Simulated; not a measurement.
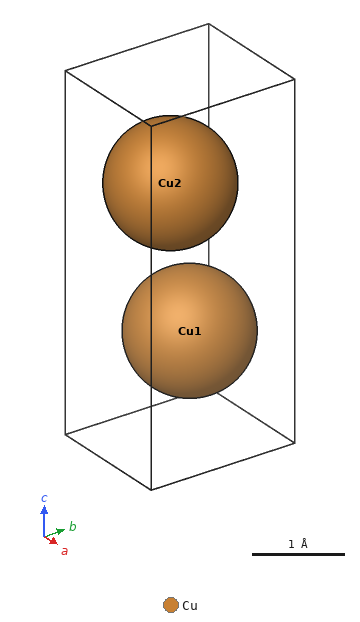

**Figure 1.** The structure as given in the input (spheres-only view of the cell of the calculation, seen slightly off an axis; atoms are numbered from 1 in the order of the input).

# What a change does: single-point calculation on Cu

System: Cu (2 atoms in the cell).
Method of the first run: DFT PBE, scalar-relativistic, plane waves, PAW, no spin polarisation.

The structure derives from a Materials Project entry. Text and figures count atoms from 1; the logs count them from 0 in places.

## Input file, the first run
```yaml
crystal:
  lattice:
    - [2.5340966698, 0.0, 0.0]
    - [-1.2670483349, 2.1945920917, 0.0]
    - [0.0, 0.0, 4.112571]
  atoms:
    - { symbol: Cu, position: [0.33333333, 0.66666667, 0.25] }
    - { symbol: Cu, position: [0.66666667, 0.33333333, 0.75] }
basis:
  ecutwfc: 420
kpoints:
  mp_grid: { grid: [18, 18, 10] }
hamiltonian:
  xc: pbe
scf:
  occupations: { method: gaussian, width: 0.1 }
output:
  forces: true
  stress: true
  eigenvalues: true
  populations: true
```

Command:
```bash
dft run input.yaml --threads 1 --pin off --max-ram 2560MiB --backend cpu --events-out ev --progress --plain --runs-dir out
```

Hardware: 1 thread of Arm Neoverse V2, 24 GiB of memory available, shared host.

## Output, shortened to warnings, some set-up lines, iterations and results (the first run)
```
Basis set: ecut = 420 eV, 451 PW (Γ), exchange–correlation on 36×36×60 points (8 copies of the dense FFT grid, shifted against one another)
Symmetry: 24 space group operations
k-points: 222 of 3240
Initial density: superposition of atomic densities (neutral atoms: chi_scale 0, normalization atom), corrected by the library's trained network
[...]
SCF iter   1: F=—  HF=-13250.305638 eV  |F-HF|=—  |Δ(HF+E_count)|=         —  Δρ=1.42e-3  dr2=1.49e-4  ethr=1.77e-3  ⟨swp⟩=4.9  Hψ=18744  notcnv=0
SCF iter   2: F=—  HF=-13250.306031 eV  |F-HF|=—  |Δ(HF+E_count)|=   3.93e-4  Δρ=9.09e-4  dr2=7.65e-5  ethr=3.93e-7  ⟨swp⟩=3.1  Hψ=12442  notcnv=0
SCF iter   3: F=—  HF=-13250.306099 eV  |F-HF|=—  |Δ(HF+E_count)|=   6.77e-5  Δρ=4.62e-4  dr2=2.46e-5  ethr=2.01e-7  ⟨swp⟩=2.0  Hψ=7516  notcnv=0
SCF iter   4: F=—  HF=-13250.306091 eV  |F-HF|=—  |Δ(HF+E_count)|=   8.26e-6  Δρ=3.62e-5  dr2=1.04e-7  ethr=6.46e-8  ⟨swp⟩=2.0  Hψ=7323  notcnv=0
SCF iter   5: F=-13250.306090 eV  HF=-13250.306090 eV  |F-HF|=1.59e-8  |Δ(HF+E_count)|=   5.29e-8  Δρ=1.44e-5  dr2=1.13e-8  ethr=2.75e-10  ⟨swp⟩=2.0  Hψ=8300  notcnv=0
SCF iter   6: F=-13250.306091 eV  HF=-13250.306091 eV  |F-HF|=1.40e-9  |Δ(HF+E_count)|=   2.34e-8  Δρ=1.56e-6  dr2=2.01e-10  ethr=2.97e-11  ⟨swp⟩=2.6  Hψ=18489  notcnv=0
SCF 1 converged in 6 iterations: F = -13250.306091 eV  dr2 = 2.01e-10
SCF converged after 6 iterations
Free energy (F): -13250.306091 eV
Harris-Foulkes:  -13250.306091 eV  (|F-HF|=1.40e-9)
Internal energy: -13250.301596 eV  (E = F + TS)
E sigma→0 (E₀):  -13250.303843 eV
Entropy (-TS):   -0.004494 eV (-2.247 meV/atom)
Fermi energy:    17.419403 eV
--- Per-component energies (eV) ---
  E_band       = -695.062765
  E_kinetic    = 600.798327
  E_local      = -7982.271847  (includes V_loc(G=0)·N_el)
  E_nonlocal   = 778.845554
  E_hartree    = 3520.748711
  E_xc         = -179.774808
  E_vxc        = -232.046273  (∫ρ·V_xc dr)
  E_paw        = -3324.810807  (= ΣΔE_a)
  E_vpaw       = -901.884943  (= ΣTr[D̂ρ^β])
  E_aug_tail   = 0.000564  (compensation charges beyond the density's cutoff)
  E_ewald      = -6663.837290
  E_smearing   = -0.004494  (= −TS)
  E_closure    = -0.000000  (closes the sum)
  Σ components = -13250.306091   (vs F -13250.306091, Δ=0.00e0)
--- Forces (eV/Å), atoms counted from 1 ---
  atom   1  Cu    -0.00000000     0.00000000    -0.00000000
  atom   2  Cu    -0.00000000    -0.00000000     0.00000000
  max |Σ_I F_I| component: 1.16e-17 eV/Å
--- Stress (GPa, compression-positive) ---
        6.801913      -0.000000       0.000000
       -0.000000       6.801913      -0.000000
        0.000000      -0.000000       8.049688
  P = ⅓ Tr σ = 7.2178 GPa (72.178 kbar)
--- Löwdin populations: 2 sites ---
  site symbol       q [e]
     0     Cu     18.8401
     1     Cu     18.8401
  spilling = 0.008415 (of n_electrons = 38.000000)
```

The input of the second run differs as follows (lines with − go, lines with + come):
```diff
-    - [2.5340966698, 0.0, 0.0]
-    - [-1.2670483349, 2.1945920917, 0.0]
-    - [0.0, 0.0, 4.112571]
+    - [2.5420691006, 0.0, 0.0]
+    - [-1.2710345503, 2.2014964193, 0.0]
+    - [0.0, 0.0, 4.1511663909]
-    - { symbol: Cu, position: [0.33333333, 0.66666667, 0.25] }
-    - { symbol: Cu, position: [0.66666667, 0.33333333, 0.75] }
+    - { symbol: Cu, position: [0.3333333333, 0.6666666667, 0.25], spin: 0.2 }
+    - { symbol: Cu, position: [0.6666666667, 0.3333333333, 0.75], spin: 0.2 }
-  populations: true
+magnetization:
+  spin_polarized: true
```

How does the second run compare with the first run?

With the same functional and potentials, the second run lies 6.8 meV per atom lower. The pressure goes from 7.22 to 4.58 GPa. The volume per atom goes from 11.44 to 11.62 Å³. With spin allowed, the absolute moment of the cell comes to 0.00 μB. The SCF takes 13 iterations against 6. The plane waves at Γ go from 451 to 463. On the same kind of shared host the second run took about 2.8 times as long. The two runs start from different initial densities, which also moves the count.

## Output, shortened to warnings, some set-up lines, iterations and results (the second run)
```
WARN: the starting moments were not kept: the SCF closed with an absolute magnetisation of 1.8e-6 μB, where they sum to 0.4 μB in size (2 sites). That is at most 0.1 of that sum. Measured as dr2_m measures the in/out step, that magnetisation stands 7.7e-13 eV from none, at or under the dr2_threshold of 1.0e-7 eV: it is no larger than a step whose dr2_m would equal this threshold. The system may …
Basis set: ecut = 420 eV, 463 PW (Γ), exchange–correlation on 36×36×60 points (8 copies of the dense FFT grid, shifted against one another)
Symmetry: 24 space group operations
k-points: 222 of 3240
Initial density: superposition of atomic densities (chi_scale 0.1, normalization cell)
[...]
SCF iter   1: F=—  HF=-13252.158631 eV  |F-HF|=—  |Δ(HF+E_count)|=         —  Δρ=1.51e-1 (↑1.51e-1 ↓1.14e-1)  dr2=9.95e0  dr2_m=8.35e-2  M=0.102 μB ∫|m|=0.114 μB  β_m=0.30  …
SCF iter   2: F=—  HF=-13250.716083 eV  |F-HF|=—  |Δ(HF+E_count)|=    1.44e0  Δρ=4.50e-2 (↑4.50e-2 ↓1.90e-2)  dr2=7.07e-1  dr2_m=6.81e-2  M=0.057 μB ∫|m|=0.063 μB  β_m=0.30  …
SCF iter   3: F=—  HF=-13250.471696 eV  |F-HF|=—  |Δ(HF+E_count)|=   2.44e-1  Δρ=3.52e-2 (↑3.52e-2 ↓1.39e-2)  dr2=4.14e-1  dr2_m=4.03e-2  M=0.044 μB ∫|m|=0.049 μB  β_m=0.30  …
SCF iter   4: F=—  HF=-13250.260412 eV  |F-HF|=—  |Δ(HF+E_count)|=   2.11e-1  Δρ=2.19e-2 (↑3.59e-3 ↓2.19e-2)  dr2=5.83e-2  dr2_m=2.60e-2  M=0.027 μB ∫|m|=0.032 μB  β_m=0.30  …
SCF iter   5: F=—  HF=-13250.296158 eV  |F-HF|=—  |Δ(HF+E_count)|=   3.57e-2  Δρ=1.69e-2 (↑2.65e-3 ↓1.69e-2)  dr2=3.65e-2  dr2_m=1.49e-2  M=0.020 μB ∫|m|=0.025 μB  β_m=0.30  …
SCF iter   6: F=—  HF=-13250.318940 eV  |F-HF|=—  |Δ(HF+E_count)|=   2.28e-2  Δρ=8.47e-3 (↑4.30e-3 ↓8.47e-3)  dr2=2.43e-3  dr2_m=8.58e-3  M=0.015 μB ∫|m|=0.019 μB  β_m=0.30  …
SCF iter   7: F=—  HF=-13250.319170 eV  |F-HF|=—  |Δ(HF+E_count)|=   2.30e-4  Δρ=5.21e-3 (↑4.40e-3 ↓5.21e-3)  dr2=8.83e-5  dr2_m=4.91e-3  M=0.011 μB ∫|m|=0.015 μB  β_m=0.62  …
SCF iter   8: F=—  HF=-13250.323077 eV  |F-HF|=—  |Δ(HF+E_count)|=   3.91e-3  Δρ=6.29e-3 (↑3.99e-3 ↓6.29e-3)  dr2=1.32e-2  dr2_m=3.00e-4  M=0.002 μB ∫|m|=0.004 μB  β_m=0.62  …
SCF iter   9: F=—  HF=-13250.319688 eV  |F-HF|=—  |Δ(HF+E_count)|=   3.39e-3  Δρ=5.67e-4 (↑5.67e-4 ↓2.20e-4)  dr2=8.00e-5  dr2_m=6.50e-6  M=-0.000 μB ∫|m|=0.001 μB  β_m=0.75  …
SCF iter  10: F=—  HF=-13250.319676 eV  |F-HF|=—  |Δ(HF+E_count)|=   1.20e-5  Δρ=5.56e-5 (↑5.56e-5 ↓3.02e-5)  dr2=7.90e-7  dr2_m=6.31e-8  M=-0.000 μB ∫|m|=0.000 μB  β_m=0.88  …
SCF iter  11: F=—  HF=-13250.319676 eV  |F-HF|=—  |Δ(HF+E_count)|=   7.60e-8  Δρ=5.56e-6 (↑3.96e-6 ↓5.56e-6)  dr2=7.62e-10  dr2_m=4.63e-9  M=-0.000 μB ∫|m|=0.000 μB  β_m=0.94 …
SCF iter  12: F=—  HF=-13250.319676 eV  |F-HF|=—  |Δ(HF+E_count)|=   1.00e-8  Δρ=9.96e-7 (↑7.32e-7 ↓9.96e-7)  dr2=2.25e-11  dr2_m=1.56e-10  M=-0.000 μB ∫|m|=0.000 μB  …
SCF iter  13: F=-13250.319676 eV  HF=-13250.319676 eV  |F-HF|=1.82e-12  |Δ(HF+E_count)|=  3.31e-10  Δρ=1.31e-7 (↑1.31e-7 ↓6.02e-8)  dr2=1.79e-12  dr2_m=1.67e-12  M=-0.000 μB …
SCF 1 converged in 13 iterations: F = -13250.319676 eV  dr2 = 1.79e-12
WARN: the starting moments were not kept: the SCF closed with an absolute magnetisation of 1.8e-6 μB, where they sum to 0.4 μB in size (2 sites). That is at most 0.1 of that sum. Measured as dr2_m measures the in/out step, that magnetisation stands 7.7e-13 eV from none, at or under the …
SCF converged after 13 iterations
Magnetization: -0.0000 μB (19.0000 up, 19.0000 down)
Absolute magnetization: 0.0000 μB (∫|ρ↑−ρ↓|, with the PAW one-centre terms)
Spin contamination: 0.0000 ħ² per cell (⟨S²⟩ above its minimum at these occupations)
Per-site moments (μB) at R_I (Å): [(-4.626093001535517e-8, 1.0486009666222647), (-4.626093017209063e-8, 1.0486009666222647)]
Free energy (F): -13250.319676 eV
Harris-Foulkes:  -13250.319676 eV  (|F-HF|=1.82e-12)
Internal energy: -13250.314970 eV  (E = F + TS)
E sigma→0 (E₀):  -13250.317323 eV
Entropy (-TS):   -0.004706 eV (-2.353 meV/atom)
Fermi energy:    17.076186 eV
--- Per-component energies (eV) ---
  E_band       = -706.489683
  E_kinetic    = 600.374061
  E_local      = -8040.063249  (includes V_loc(G=0)·N_el)
  E_nonlocal   = 779.205763
  E_hartree    = 3544.157169
  E_xc         = -179.485694
  E_vxc        = -231.651504  (∫ρ·V_xc dr)
  E_paw        = -3325.225339  (= ΣΔE_a)
  E_vpaw       = -902.669771  (= ΣTr[D̂ρ^β])
[...]
```

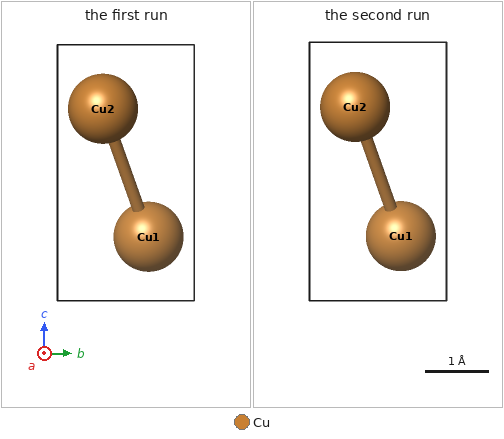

**Figure 2.** The two input geometries at one scale (ball-and-stick view of the cell of the calculation, along the a axis). No atom moves by more than 0.005 Å relative to the cell. The volume changes by +1.6 %, with a = b 2.534 → 2.542 Å (+0.3 %), c 4.113 → 4.151 Å (+0.9 %). Among the contacts that change: Cu1–Cu2 2.524 → 2.542 Å, Cu1–Cu1 2.534 → 2.542 Å.

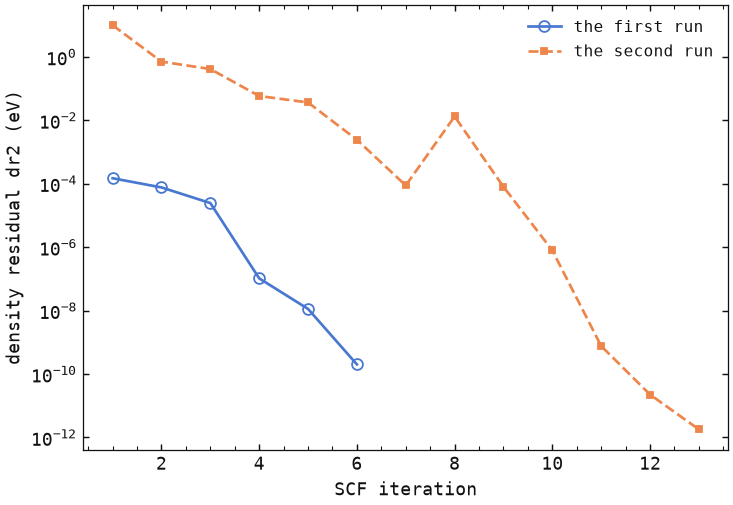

**Figure 3.** Convergence of the two runs: density residual dr2 against the SCF iteration. The first run takes 6 iterations in all, and the second run takes 13.

## The two runs side by side

```tsv
quantity	the first run	the second run
outcome	converged	converged
free energy per atom (eV)	−6625.1530	−6625.1598
energy per atom, smearing taken to zero (eV)	−6625.1519	−6625.1587
gap on the mesh (eV)	0.00	0.00
pressure (GPa)	7.22	4.58
volume per atom (Å³)	11.44	11.62
largest force (eV/Å)	0.000	0.000
SCF iterations	6	13
irreducible k-points	222	222
plane waves at Γ	451	463
net moment of the cell (μB)	–	0.00
absolute moment of the cell (μB)	–	0.00
wall time (shared host)	6.2 s	17 s
```

For the first run: The cell is under a pressure of 7.2 GPa at this level, so it is not at its volume of zero pressure. For the second run: Warnings: starting moments were lost or changed.
